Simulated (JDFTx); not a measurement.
## I: 7 runs along one coordinate

System: I (C2/m, 1 atom in the cell).
Method: Kohn-Sham DFT of a periodic cell, PBE, PseudoDojo-SR-PBE-0.5-standard, no spin polarisation (JDFTx 1.7.0 (patched build)).

The 7 runs differ only in the geometry, by an even scaling of the cell at fixed fractional positions. The structure derives from a Materials Project entry.

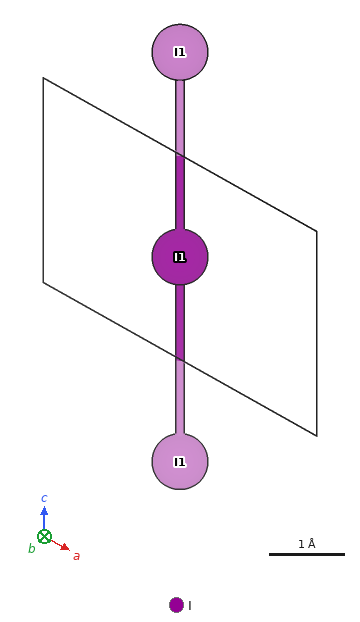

Figure 1. The structure of run 4 (ball-and-stick view of the cell of the calculation, along the b axis; neighbours outside the cell are drawn fainter; atoms are numbered from 1 in the order of the input).

### Input of run 4
```
lattice \
    4.7967798441     4.7967798441    -3.0630095242 \
   -7.0045059767     7.0045059767     0.0000000000 \
    0.0000000000     0.0000000000     4.4996227119
coords-type Lattice
ion I      0.5000000000     0.5000000000     0.5000000000 1

ion-species pseudo/I.upf
elec-cutoff 35
elec-ex-corr gga-PBE
kpoint-folding 7 7 11
elec-smearing Fermi 0.0018374661
elec-n-bands 9
electronic-SCF nIterations 100 energyDiffThreshold 1e-09
electronic-minimize nIterations 30 energyDiffThreshold 1e-7
forces-output-coords Cartesian

dump-name run.$VAR
dump End Ecomponents EigStats BandEigs Kpoints Forces Stress
```

Command:
```bash
jdftx -c 1 -i I.in -o I.out
```

Lattice vectors (Å) and fractional positions of run 4:
```
   2.538347   -3.706625    0.000000
   2.538347    3.706625    0.000000
  -1.620875    0.000000    2.381098
I   0.500000  0.500000  0.500000
```

Run 5 differs from it as follows:
```diff
-    4.7967798441     4.7967798441    -3.0630095242 \
-   -7.0045059767     7.0045059767     0.0000000000 \
-    0.0000000000     0.0000000000     4.4996227119
+    4.8285475239     4.8285475239    -3.0832949467 \
+   -7.0508947854     7.0508947854     0.0000000000 \
+    0.0000000000     0.0000000000     4.5294224062
```

### Results, with one run withheld

| run | volume per atom (Å³) | free energy per atom, from the lowest run given (meV) | pressure (GPa) |
| --- | --- | --- | --- |
| 1 | 42.118 | 37.68 | 2.74 |
| 2 | 43.014 | 24.11 | 2.10 |
| 3 | 43.910 | 13.95 | 1.52 |
| 4 | 44.806 | 6.78 | 1.02 |
| 5 | 45.702 | ? | ? |
| 6 | 46.598 | 0.11 | 0.18 |
| 7 | 47.494 | 0.00 | −0.16 |

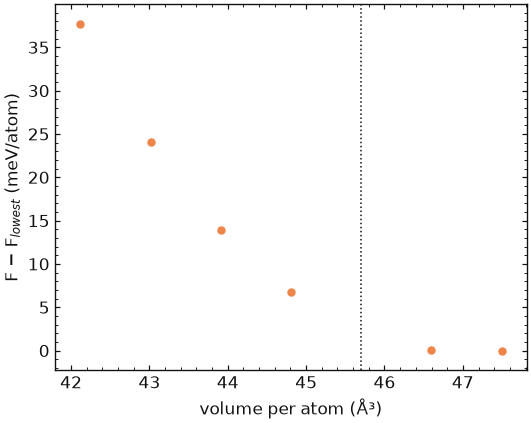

Figure 2. Free energy per atom of the runs given; the dotted line marks run 5.

What should run 5 give?

A cubic polynomial in V^(−2/3) (the Birch–Murnaghan form), fitted to the 6 runs given, misses them by at most 0.01 meV per atom. With x = V^(−2/3) − 0.07953 Å⁻², it reads F = 8.2814 + 6042.6 x + 1.1074e+06 x² + 1.061e+07 x³ (meV per atom). At run 5 it gives 2.28 meV per atom, and the run itself gives 2.27. The slope of the fit gives a pressure −dF/dV of 0.59 GPa there, and the run prints 0.58 GPa. The fit has its minimum at 47.090 Å³ per atom, where V d²F/dV² gives 18.1 GPa. Cell shape and fractional positions are held, so this is the stiffness under even scaling; the relaxed bulk modulus wasn't computed and can be far lower in a crystal of layers, chains or molecules like this one.

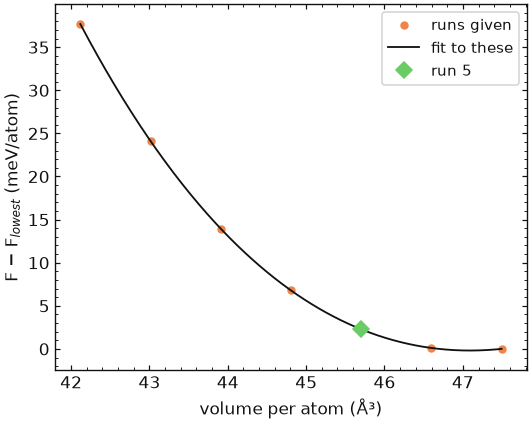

Figure 3. The fit and the withheld run.

### Some lines of the output (run 5)
```
[...]
unit cell volume = 308.414
     Etot =      -11.6193521561113862
        F =      -11.6195907228293311
	HOMO-LUMO gap: +0.002810
	Optical gap  : +0.012168 at state 106 ( [ +0.285714 +0.285714 -0.454545 ] spin 0 )
```

Notes: The cell holds an odd number of electrons but the run has no spin polarisation.

Run times: 7 timed runs behind this (PBE equation of state) needed 4.9 to 5.6 min of wall time each (median 5 min), on one thread of Arm Neoverse V2. The hosts were shared with other jobs.
